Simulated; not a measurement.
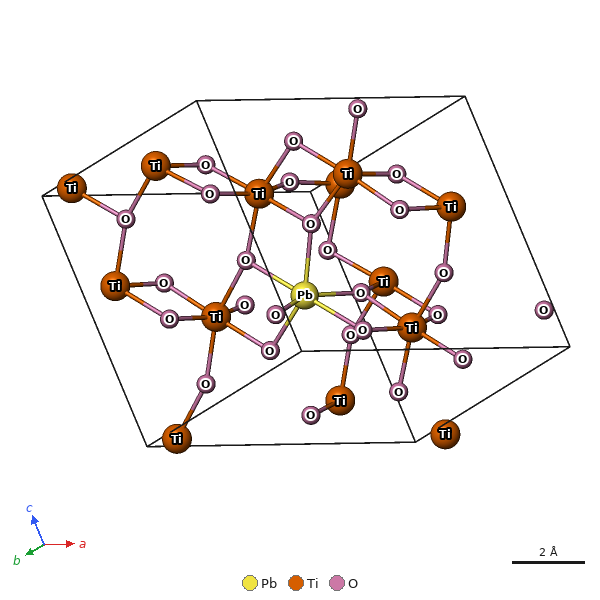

Structure drawing (ball-and-stick), viewed from a general direction. The frame is the supercell; atoms at its boundary are shown with their periodic copies. The host is TiO₂, in a cell of 30 sites, and the cell is neutral.

### What imperfection does the supercell contain?

Lead on a titanium site (a substitutional impurity). It is bonded to six O at about 2.1 Å. Some metal-metal contacts may not be counted.

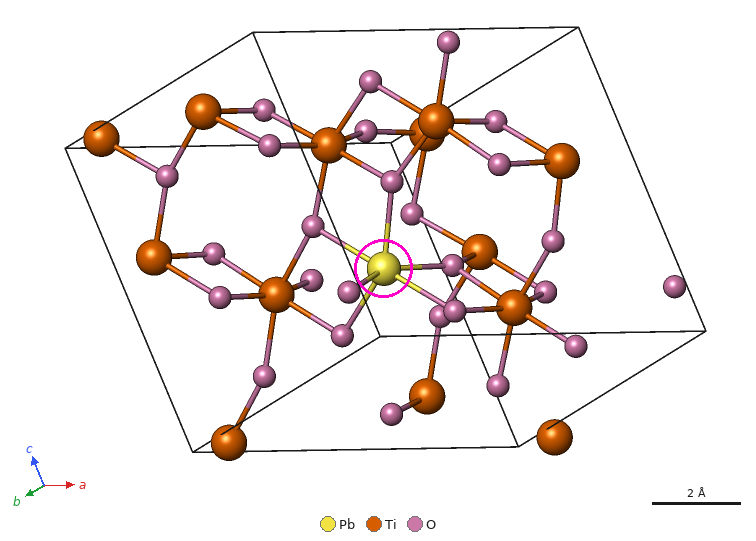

The same cell with a ring at the defect's site.

The atoms were relaxed in the host's cell with DFT PBEsol, scalar-relativistic, plane waves, PAW.

Run time: the PBEsol relaxation behind this (30 atoms in its input) took 40 s (wall time) on 8 threads of Arm Neoverse V1, with a peak memory of 1.1 GiB. The machine was shared, and the program was a development build.
